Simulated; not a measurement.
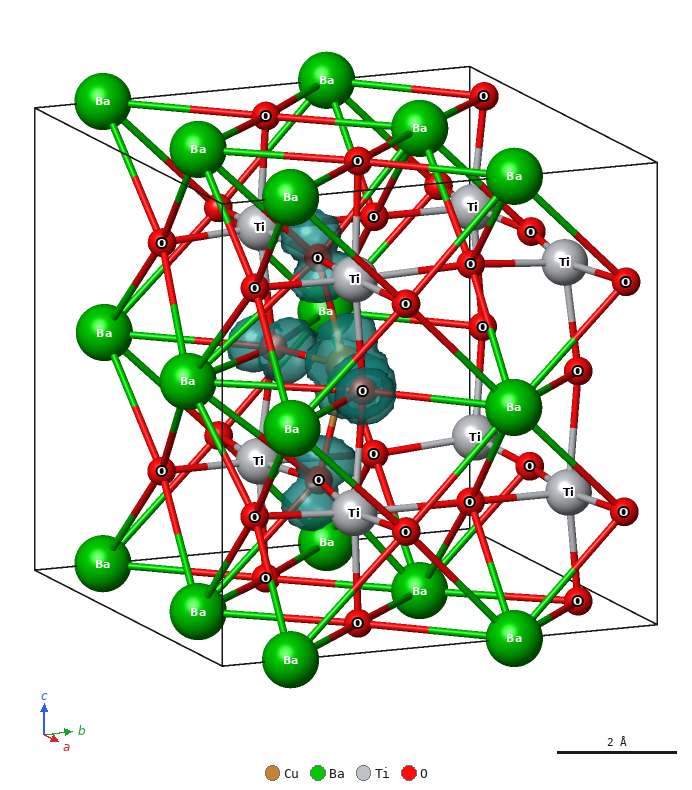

Cu on a barium site in BaTiO3 (40-site supercell, relaxed). Density of the Kohn–Sham states between −0.65 and −0.38 eV from the Fermi level (set midway between the highest filled and lowest empty level), scaled to one electron: teal surface at 0.03 1/Å³, in the supercell (defect at the centre) seen slightly off an axis.

Host space group Pm-3m; k mesh 2×2×2, Gaussian smearing of 0.05 eV; spin-polarised. The Cu atom has relaxed 1.3 Å away from where it was put; distances are from its end position. Periodic copies of the defect are only 8.0 Å apart, so its states may overlap. The defect started at one place with small seeded moments; other sites and spin states weren't tried.

Theory: DFT PBE, scalar-relativistic, plane waves, PAW.

In a PAW calculation such maps are meaningful between the atoms, not at the nuclei.

Q: Is this a localised defect state, and where does it sit?

A: The state is localised: about 85 % of it stands above the even share that like atoms far from the site hold, and about 90 % lies on the five atoms within 2.0 Å of the site, out of 40. The largest shares are on the Cu atom at the site (40 %) and four O atoms 2.0 Å from the site (50 % together).
- Shares are sums over atomic cells sized by the Bader volumes.
- Projected on a minimal set of atomic orbitals, a measure other than the cells, its character is O 2p (60 %) and Cu 3d (35 %).
- The window holds 1 spin-orbital, filled, all of one spin.
- The perfect supercell's gap on this k mesh is 1.8 eV (semilocal functionals narrow gaps, and a coarse mesh can miss the band edges).

Run times: 4 timed runs behind this (inputs of 40 atoms) took 12 s to 23 min of wall time each, on 4 threads of Arm Neoverse N1. Launch command: `dft run input.yaml --threads 4 --pin off --max-ram 10240MiB --backend cpu --events-out ev --progress --plain --runs-dir out`. The hosts were shared with other jobs. The program was a development build.
